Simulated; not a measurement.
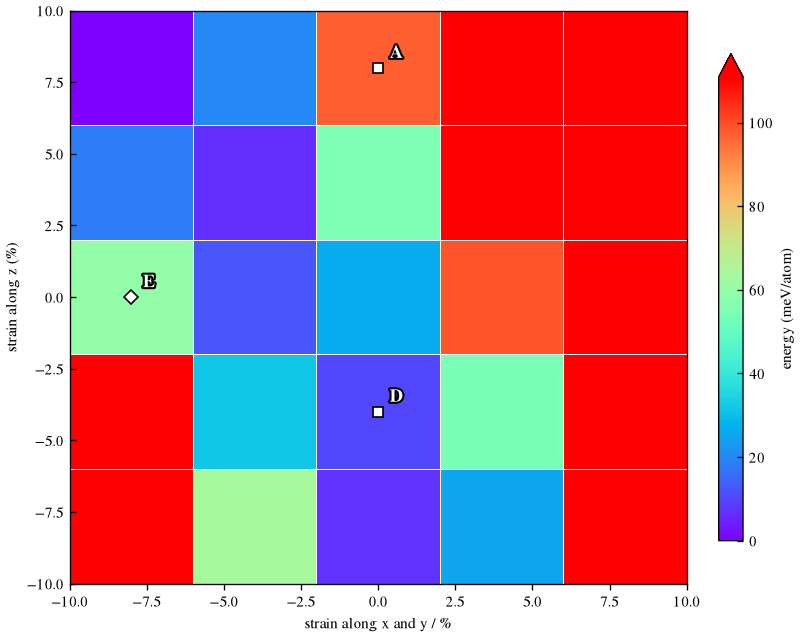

CoO (R-3m, No. 166; 2 atoms in the cell). The cell is strained homogeneously, by one strain along x and y and another along z, with fractional coordinates fixed (x along [1 0 0], z along [0 0 1] of the conventional cell). First axis: strain along x and y. Second axis: strain along z. Grid: 5 × 5 points. Points are written as (first, second). Energies are in meV/atom, from the lowest grid point. The reference cell is the one listed in the database, not relaxed at this level. Method: DFT PBEsol, scalar-relativistic, plane waves, PAW. Settings: cutoff 420 eV, k-mesh 18×18×18, gaussian smearing 0.15 eV, spin-polarised.

Drawn: one coloured cell a grid point, one colour for all values above the top of the scale, lettered points.

### Rank the lettered points by energy, lowest first.

D (10 meV/atom), E (60 meV/atom), A (97 meV/atom).
